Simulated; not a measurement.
**Run report: MoSe₂, single-point calculation (part 1 of 2)**

- system: MoSe₂ (P6₃/mmc, 6 atoms in the cell)
- method: DFT PBEsol+U, scalar-relativistic, plane waves, PAW, Ueff = 1 eV on Mo atom 1 d; Ueff = 1 eV on Mo atom 2 d, spin-polarised

The structure derives from an entry of the Crystallography Open Database. It belongs to a series of runs on one base structure; here: antiferromagnetic start, free. Figures and captions count atoms from 1; the log counts them from 0 in places.

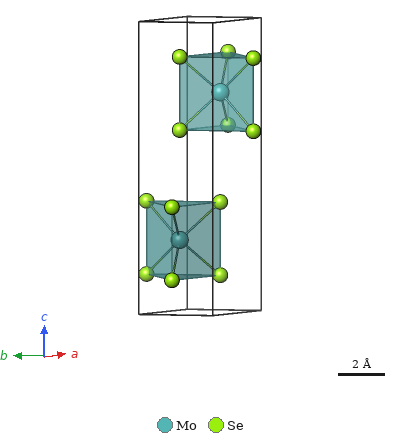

The structure as given in the input (polyhedral view of the cell of the calculation, seen at an oblique angle; polyhedra are completed across the faces of the cell).

## Results in brief

| quantity | value |
| --- | --- |
| outcome | converged |
| space group (tolerance 0.01 Å) | P6₃/mmc (194) |
| electrons treated | 92 |
| free energy | −31493.5241 eV |
| Fermi energy | 12.924 eV |
| gap on the k-point mesh | 1.02 eV |
| net moment of the cell | 0.00 μB |
| integrated absolute moment | 0.00 μB |
| pressure | 3.12 GPa |
| largest force (length of the vector) | 0.787 eV/Å |
| hardware | 4 threads of Intel Xeon @ 2.60GHz (Ice Lake), 24 GiB of memory available, shared host |
| wall time | 21 s (CPU time 79 s) |
| peak memory | 0.79 GiB |

## Remarks

The program warns: starting moments were lost or changed; the typed occupations were not kept; the occupation matrices lower the symmetry.

## Input file
```yaml
crystal:
  lattice:
    - [3.28799957, 0.0, 0.0]
    - [-1.64399979, 2.84749116, 0.0]
    - [0.0, 0.0, 12.90000092]
  atoms:
    - { symbol: Mo, position: [0.3333333333, 0.6666666667, 0.25], spin: 2.0 }
    - { symbol: Mo, position: [0.6666666667, 0.3333333333, 0.75], spin: -2.0 }
    - { symbol: Se, position: [0.3333333333, 0.6666666667, 0.625] }
    - { symbol: Se, position: [0.6666666667, 0.3333333333, 0.125] }
    - { symbol: Se, position: [0.3333333333, 0.6666666667, 0.875] }
    - { symbol: Se, position: [0.6666666667, 0.3333333333, 0.375] }
basis:
  ecutwfc: 420
  ecutrho_ratio: 4
kpoints:
  mp_grid: { grid: [7, 7, 2] }
hamiltonian:
  xc: pbesol
  hubbard:
    sites:
      - { site: 0, l: d, u_eff: 1.0, starting_ns: [{ spin: up, occupation_matrix: s0up }, { spin: down, occupation_matrix: s0down }] }
      - { site: 1, l: d, u_eff: 1.0, starting_ns: [{ spin: up, occupation_matrix: s1up }, { spin: down, occupation_matrix: s1down }] }
    occupation_matrices:
      s0up:
        matrix:
          - [0.97, 0.0, 0.0, 0.0, 0.0]
          - [0.0, 0.02, 0.0, 0.0, 0.0]
          - [0.0, 0.0, 0.02, 0.0, 0.0]
          - [0.0, 0.0, 0.0, 0.02, 0.0]
          - [0.0, 0.0, 0.0, 0.0, 0.97]
      s0down:
        matrix:
          - [0.02, 0.0, 0.0, 0.0, 0.0]
          - [0.0, 0.02, 0.0, 0.0, 0.0]
          - [0.0, 0.0, 0.02, 0.0, 0.0]
          - [0.0, 0.0, 0.0, 0.02, 0.0]
          - [0.0, 0.0, 0.0, 0.0, 0.02]
      s1up:
        matrix:
          - [0.02, 0.0, 0.0, 0.0, 0.0]
          - [0.0, 0.02, 0.0, 0.0, 0.0]
          - [0.0, 0.0, 0.02, 0.0, 0.0]
          - [0.0, 0.0, 0.0, 0.02, 0.0]
          - [0.0, 0.0, 0.0, 0.0, 0.02]
      s1down:
        matrix:
          - [0.97, 0.0, 0.0, 0.0, 0.0]
          - [0.0, 0.02, 0.0, 0.0, 0.0]
          - [0.0, 0.0, 0.02, 0.0, 0.0]
          - [0.0, 0.0, 0.0, 0.02, 0.0]
          - [0.0, 0.0, 0.0, 0.0, 0.97]
    ns_hold: { iters: 8 }
scf:
  occupations: { method: gaussian, width: 0.05 }
  lower_state_search: "off"
  max_iter: 150
output:
  forces: true
  stress: true
  eigenvalues: true
  populations: true
  hubbard: { sites: [{ site: 0, l: d }, { site: 1, l: d }] }
  write_density: true
  write_potential: true
  elf: true
  volumetric_format: npy
magnetization:
  spin_polarized: true
```

Launched with:
```bash
dft run input.yaml --threads 4 --pin off --max-ram 6144MiB --backend cpu --events-out ev --progress --plain --runs-dir out
```

## What the program printed
```
Warning: crystal.symmetry: narrowed to the stabiliser of the occupation matrices — unitary ops 12 → 4, anti-unitary 12 → 4; lowered by the specified shells (site 0, l: d), (site 1, l: d); largest admitted image defect 3.3e-9, smallest excluded 7.1e-1 — at a splitting's scale: the group the occupation matrices' own texture admits
Mo: projections on atomic orbitals take those of the free atom [Ar 3d10] 4s2 4p6 4d5 5s1, of charge +0.00 (hamiltonian.pseudopotentials.projection_atoms); the dataset's partial waves leave at most 6.0e-6 of an orbital's norm unspanned inside its sphere
Se: projections on atomic orbitals take those of the free atom [Ar] 3d10 4s2 4p4, of charge +0.00 (hamiltonian.pseudopotentials.projection_atoms); the dataset's partial waves leave at most 2.3e-6 of an orbital's norm unspanned inside its sphere
Engine: dft, x86_64-unknown-linux-gnu
Pseudopotentials: kind: paw
Pseudopotential: Mo, paw, valence charge 14, recommended cutoff 420 eV (normal), Mo.paw
Pseudopotential: Se, paw, valence charge 16, recommended cutoff 420 eV (normal), Se.paw
Functional definition: PBEsol
  exchange = pbesol_x
  correlation = pbesol_c
Crystal: 6 atoms, lattice volume = 120.777 Å³
Basis set: ecut = 420 eV, 2395 PW (Γ), exchange–correlation on 48×48×180 points (8 copies of the dense FFT grid, shifted against one another)
Bands: 58, of which v1, the nominal top of the filled ones, is band 46 counted from 1 (45 counted from 0)
Symmetry: 4 space group operations
k-points: 32 of 98 (time reversal used)
Non-local potential: Mo, projectors of the file, l = 0: 3, l = 1: 2, l = 2: 2, l = 3: 1
Non-local potential: Se, projectors of the file, l = 0: 2, l = 1: 2, l = 2: 3, l = 3: 1
PAW form: soft (Blöchl's): semilocal exchange-correlation on the pseudo side does not see the compensation charge
PAW frozen core: Mo, regenerated for the run's functional, and the local potential with it (the file was generated under x = pbe(κ = 0.804, μ = 0.2195149727645171), c = pbe(β = 0.06672455060314922))
PAW frozen core: Se, regenerated for the run's functional, and the local potential with it (the file was generated under x = pbe(κ = 0.804, μ = 0.2195149727645171), c = pbe(β = 0.06672455060314922))
PAW one-centre angular grid: Mo, 590 points (default); XC on 64 Gauss nodes
PAW one-centre angular grid: Se, 590 points (default); XC on 64 Gauss nodes
Initial density: superposition of atomic densities (chi_scale 0.1, normalization cell)
Starting moments: Σ|m| = 4 μB on 2 of 6 sites
Initial wavefunctions: pseudopotential atomic-orbital guess
Functional: x = pbesol(κ = 0.804, μ = 0.12345679012345678), c = pbesol(β = 0.046)
SCF iter   1: F=—  HF=-31492.707703 eV  |F-HF|=—  |Δ(HF+E_count)|=         —  Δρ=6.25e-2 (↑6.25e-2 ↓6.25e-2)  dr2=1.02e1  dr2_m=2.75e0  M=-0.000 μB ∫|m|=1.207 μB  β_m=0.30  ethr=3.10e-3  ⟨swp⟩=6.2  Hψ=13277  notcnv=0  defer=22
preconditioner: auto → Resta (q_TF=auto, 2.607 Å⁻¹)  ε∞=5.0  [insulator: Δε(μ)=0.113 eV  Ē_g=10.087 eV  σ=0.050 eV  W_gap=0.87  n_scr=40 (ndim 8)  ℏωp=20.3 eV  f_vac=0.027  D(μ)=0.45/eV (n_scr^D=2)  ε∞_Penn≈5.0]
spin=Collinear: Resta preconditioning applied to the charge; magnetization (m = ρ↑ − ρ↓) channel mixes plain (no charge-response kernel on spin).
SCF iter   2: F=—  HF=-31491.310482 eV  |F-HF|=—  |Δ(HF+E_count)|=    1.40e0  Δρ=3.89e-2 (↑3.89e-2 ↓3.89e-2)  dr2=1.71e0  dr2_m=1.33e0  M=0.000 μB ∫|m|=1.210 μB  β_m=0.30  ethr=3.10e-3  ⟨swp⟩=2.9  Hψ=5892  notcnv=0  defer=268
preconditioner: auto → Kerker (q_TF=auto, 2.607 Å⁻¹)  [metal: Δε(μ)=0.034 eV  Ē_g=9.746 eV  σ=0.050 eV  W_gap=0.36  n_scr=40 (ndim 8)  ℏωp=20.3 eV  f_vac=0.031  D(μ)=1.56/eV (n_scr^D=6)]
spin=Collinear: Kerker preconditioning applied to the charge; magnetization (m = ρ↑ − ρ↓) channel mixes plain (no charge-response kernel on spin).
SCF iter   3: F=—  HF=-31491.249203 eV  |F-HF|=—  |Δ(HF+E_count)|=   6.13e-2  Δρ=2.67e-2 (↑2.67e-2 ↓2.67e-2)  dr2=1.02e0  dr2_m=6.85e-1  M=0.000 μB ∫|m|=1.121 μB  β_m=0.30  ethr=1.86e-3  ⟨swp⟩=2.0  Hψ=4538  notcnv=0  defer=268
SCF iter   4: F=—  HF=-31491.198822 eV  |F-HF|=—  |Δ(HF+E_count)|=   5.04e-2  Δρ=1.96e-2 (↑1.96e-2 ↓1.96e-2)  dr2=2.47e-1  dr2_m=3.87e-1  M=-0.000 μB ∫|m|=0.952 μB  β_m=0.30  ethr=1.11e-3  ⟨swp⟩=2.1  Hψ=5230  notcnv=0  defer=260
SCF iter   5: F=—  HF=-31491.214362 eV  |F-HF|=—  |Δ(HF+E_count)|=   1.55e-2  Δρ=1.38e-2 (↑1.38e-2 ↓1.38e-2)  dr2=8.15e-2  dr2_m=2.04e-1  M=0.000 μB ∫|m|=0.881 μB  β_m=0.30  ethr=2.69e-4  ⟨swp⟩=2.1  Hψ=5260  notcnv=0  defer=260
SCF iter   6: F=—  HF=-31491.253119 eV  |F-HF|=—  |Δ(HF+E_count)|=   3.88e-2  Δρ=1.04e-2 (↑1.04e-2 ↓1.04e-2)  dr2=4.02e-2  dr2_m=1.15e-1  M=0.000 μB ∫|m|=0.786 μB  β_m=0.30  ethr=8.86e-5  ⟨swp⟩=2.0  Hψ=7136  notcnv=0  defer=260
SCF iter   7: F=—  HF=-31491.263710 eV  |F-HF|=—  |Δ(HF+E_count)|=   1.06e-2  Δρ=7.55e-3 (↑7.55e-3 ↓7.55e-3)  dr2=1.90e-3  dr2_m=6.26e-2  M=0.000 μB ∫|m|=0.733 μB  β_m=0.30  ethr=4.37e-5  ⟨swp⟩=2.2  Hψ=5468  notcnv=0  defer=260
SCF iter   8: F=—  HF=-31491.274973 eV  |F-HF|=—  |Δ(HF+E_count)|=   1.13e-2  Δρ=5.66e-3 (↑5.66e-3 ↓5.66e-3)  dr2=5.96e-4  dr2_m=3.52e-2  M=0.000 μB ∫|m|=0.685 μB  β_m=0.30  ethr=2.07e-6  ⟨swp⟩=2.1  Hψ=6394  notcnv=0  defer=260
Mixer restart at iter 8: flushing history
spin-set hold released at iteration 8 (site moments contracting): the magnetisation degrees of freedom join the quasi-Newton model from the next iteration; the mixer history was flushed
SCF iter   9: F=—  HF=-31491.281705 eV  |F-HF|=—  |Δ(HF+E_count)|=   6.73e-3  Δρ=4.25e-3 (↑4.25e-3 ↓4.25e-3)  dr2=3.44e-4  dr2_m=1.99e-2  M=0.000 μB ∫|m|=0.648 μB  β_m=0.30  ethr=6.48e-7  ⟨swp⟩=2.0  Hψ=6268  notcnv=0  defer=260
Mixer restart at iter 9: flushing history
SCF iter  10: F=—  HF=-31492.165423 eV  |F-HF|=—  |Δ(HF+E_count)|=         —  Δρ=4.05e-3 (↑4.05e-3 ↓4.05e-3)  dr2=1.87e-2  dr2_m=1.63e-2  M=0.000 μB ∫|m|=0.556 μB  β_m=0.30  ethr=3.74e-7  ⟨swp⟩=3.1  Hψ=5356  notcnv=0  defer=260
SCF iter  11: F=—  HF=-31492.825391 eV  |F-HF|=—  |Δ(HF+E_count)|=   6.60e-1  Δρ=3.89e-3 (↑3.89e-3 ↓3.89e-3)  dr2=4.03e-2  dr2_m=1.31e-2  M=0.000 μB ∫|m|=0.454 μB  β_m=0.65  ethr=3.74e-7  ⟨swp⟩=2.5  Hψ=6922  notcnv=0  defer=260
SCF iter  12: F=—  HF=-31493.520898 eV  |F-HF|=—  |Δ(HF+E_count)|=   6.96e-1  Δρ=2.12e-3 (↑2.12e-3 ↓2.12e-3)  dr2=7.37e-3  dr2_m=3.12e-3  M=0.000 μB ∫|m|=0.118 μB  β_m=0.67  ethr=3.74e-7  ⟨swp⟩=3.8  Hψ=9217  notcnv=0  defer=254
SCF iter  13: F=—  HF=-31493.523024 eV  |F-HF|=—  |Δ(HF+E_count)|=   2.13e-3  Δρ=1.10e-3 (↑1.10e-3 ↓1.10e-3)  dr2=3.81e-3  dr2_m=1.07e-3  M=0.000 μB ∫|m|=0.073 μB  β_m=0.83  ethr=3.74e-7  ⟨swp⟩=2.8  Hψ=7404  notcnv=0  defer=248
SCF iter  14: F=—  HF=-31493.524198 eV  |F-HF|=—  |Δ(HF+E_count)|=   1.17e-3  Δρ=2.34e-4 (↑2.34e-4 ↓2.34e-4)  dr2=5.72e-4  dr2_m=3.67e-5  M=0.000 μB ∫|m|=0.015 μB  β_m=0.78  ethr=3.74e-7  ⟨swp⟩=2.1  Hψ=6412  notcnv=0  defer=248
SCF iter  15: F=—  HF=-31493.524124 eV  |F-HF|=—  |Δ(HF+E_count)|=   7.41e-5  Δρ=1.10e-4 (↑1.10e-4 ↓1.10e-4)  dr2=2.59e-4  dr2_m=1.11e-6  M=0.000 μB ∫|m|=0.002 μB  β_m=0.89  ethr=3.74e-7  ⟨swp⟩=2.0  Hψ=6276  notcnv=0  defer=248
SCF iter  16: F=—  HF=-31493.524100 eV  |F-HF|=—  |Δ(HF+E_count)|=   2.37e-5  Δρ=5.55e-5 (↑5.55e-5 ↓5.55e-5)  dr2=5.48e-5  dr2_m=1.00e-6  M=0.000 μB ∫|m|=0.002 μB  β_m=0.95  ethr=2.82e-7  ⟨swp⟩=2.0  Hψ=4102  notcnv=0  defer=248
SCF iter  17: F=—  HF=-31493.524105 eV  |F-HF|=—  |Δ(HF+E_count)|=   4.57e-6  Δρ=2.09e-5 (↑2.09e-5 ↓2.09e-5)  dr2=1.34e-6  dr2_m=3.06e-7  M=0.000 μB ∫|m|=0.001 μB  β_m=0.97  ethr=5.96e-8  ⟨swp⟩=2.0  Hψ=4368  notcnv=0  defer=248
iter 18 did not close the SCF: its close was put off for a magnetic moment that had not settled (scf_convergence_deferred on its scf_iter line)
SCF iter  18: F=-31493.524106 eV  HF=-31493.524106 eV  |F-HF|=1.10e-8  |Δ(HF+E_count)|=   9.40e-7  Δρ=3.67e-6 (↑3.66e-6 ↓3.67e-6)  dr2=6.70e-8  dr2_m=4.55e-9  M=0.000 μB ∫|m|=0.000 μB  β_m=0.99  ethr=1.09e-10  ⟨swp⟩=13.9  Hψ=27861  notcnv=0
iter 19 did not close the SCF: its close was put off for a magnetic moment that had not settled (scf_convergence_deferred on its scf_iter line)
SCF iter  19: F=-31493.524106 eV  HF=-31493.524106 eV  |F-HF|=2.14e-9  |Δ(HF+E_count)|=   3.99e-8  Δρ=8.38e-7 (↑8.38e-7 ↓8.32e-7)  dr2=3.22e-9  dr2_m=1.85e-10  M=0.000 μB ∫|m|=0.000 μB  β_m=0.99  ethr=7.29e-11  ⟨swp⟩=5.6  Hψ=22131  notcnv=0
SCF iter  20: F=-31493.524106 eV  HF=-31493.524106 eV  |F-HF|=1.38e-10  |Δ(HF+E_count)|=   3.13e-9  Δρ=2.85e-7 (↑2.85e-7 ↓2.58e-7)  dr2=6.43e-10  dr2_m=1.09e-11  M=0.000 μB ∫|m|=0.000 μB  ethr=3.50e-12  ⟨swp⟩=4.9  Hψ=19538  notcnv=0
WARN: the starting moments were not kept: the SCF closed with an absolute magnetisation of 7.6e-6 μB, where they sum to 4 μB in size (2 sites). That is at most 0.1 of that sum. Measured as dr2_m measures the in/out step, that magnetisation stands 3.6e-12 eV from none, at or under the dr2_threshold of 1.0e-7 eV: it is no larger than a step whose dr2_m would equal this threshold. The system may hold no moment; this SCF shows only that its start led to no more than that. To try another start: raise the starting moments (crystal.atoms[].spin, magnetization.per_species, magnetization.initial_magnetization, or on a non-collinear deck that types none of these the spinor_matrix: blocks that start its atoms; where the total moment is fixed, keep their sum and leave initial_magnetization as it is; typed ones take the place of any that the run laid by itself, positive ones on a crystal's lanthanoids without a Hubbard term where scf.initial_density.shell_occupations: [] is typed) or, if the notice of its spin-set hold's release reads "site moments contracting" or "site moments show no strong build", lengthen the hold (scf.mixing.spin_hold: { on: { confirm: 4 } }). Each may lead to a state that holds a moment. A second SCF, from the converged charge density, with the starting moments and any scf.initial_density.shell_occupations laid on it anew, would have followed, and was not run: the deck does not ask for one (magnetization.retry_lost_moments is false, the default). To let it run, set magnetization.retry_lost_moments: true and run the deck again, where that key's refused combinations let it; where memory then withholds it, that run's warning says so.
WARN: hamiltonian.hubbard: on 4 of 4 specified blocks the occupation matrix of this SCF's result fails the test of the specified filling. At site 0 ↑ (sites count from 0 in the list of atoms of the cell that this SCF solves) the least filled combination of the orbitals specified full has occupation 0.541, and the fullest combination of the orbitals specified empty has occupation 0.541; the filling counts as kept where the first is at least 0.75 and exceeds the second by more than 0.25. The same holds at site 0 ↓, site 1 ↑, site 1 ↓. The state of this SCF's result may not hold the specified filling, though these bounds can also misjudge a state that does. This warning does not say which state is lower in energy, or whether the specified filling is a self-consistent state at all; see hamiltonian.hubbard.sites[].starting_ns, Limitations, and scf.initial_density.shell_occupations in the input reference
SCF 1 converged in 20 iterations: F = -31493.524106 eV  dr2 = 6.43e-10
  greatest PAW one-centre occupation: 1.000 electrons in one spin orbital (limit 2), on the Se atom at site 5 (counted from 0), in its partial waves of l = 2
```

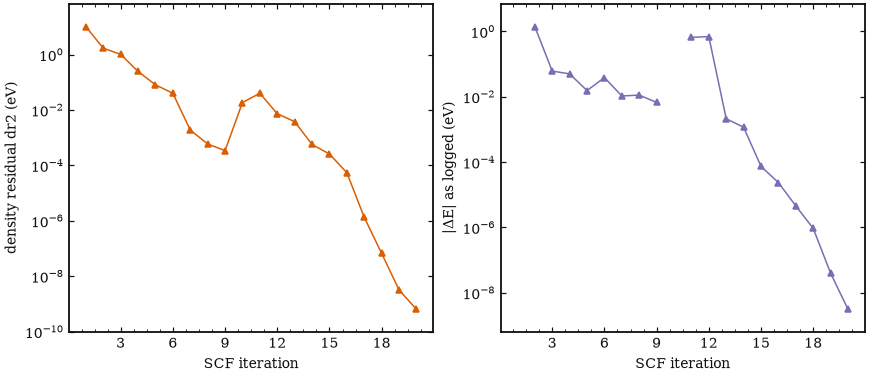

Convergence of the self-consistent field: density residual dr2 and size of the energy change against the SCF iteration. The residual falls unevenly and jumps up by a factor of two or more 2 times on the way down.
